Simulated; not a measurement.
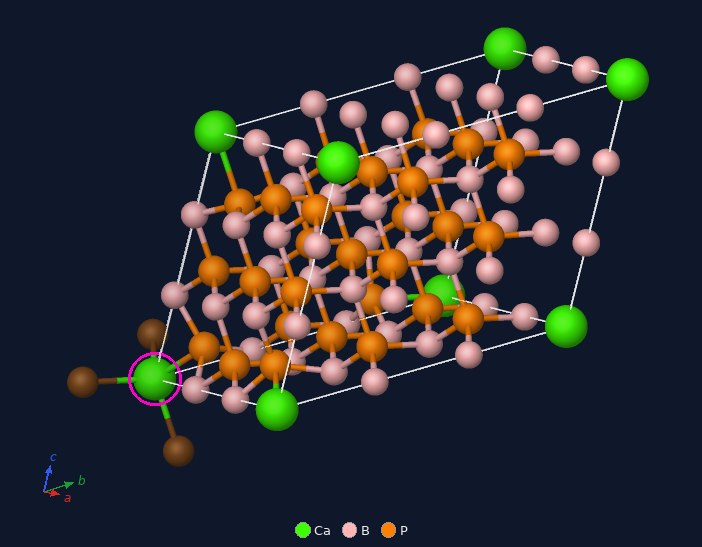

The figure gives a ball-and-stick picture of the atoms, viewed slightly off an axis. The edges of the simulation cell are marked. The neighbours of the ringed atom that lie outside the box are added in fainter colours.

Bond cut-offs: B–P up to 2.22 Å, Ca–P up to 3.68 Å (cut-off distances).

The composition is CaB$_{26}$P$_{27}$.

Give the coordination environment of B.

Answer. Four P in a distorted tetrahedral arrangement.

Describe the circled atom and its bonds.

Answer. It is the only calcium atom in the cell, bonded to four P in a tetrahedral arrangement.

What kind of network do the bonds form?

Answer. The bonds build a three-dimensional framework.

Provenance: a structure as deposited in the Crystallography Open Database, repeated into a supercell with a point defect put in. The atoms were relaxed in a fixed cell with DFT, PBE, plane-wave PAW, scalar-relativistic.

At this level of theory the cell isn't at rest (compressed, at 7 GPa), so its distances can differ from those at equilibrium, the more so the softer the solid.

The run behind this (54 atoms in its input) needed 18 min of wall time on one thread of Arm Neoverse V1, with a peak memory of 1.9 GiB. Command: `dft run input.yaml --threads 1 --pin off --max-ram 3072MiB --backend cpu --events-out ev --progress --plain --runs-dir out`. The host was shared, so the time is rough. The program was a development build.
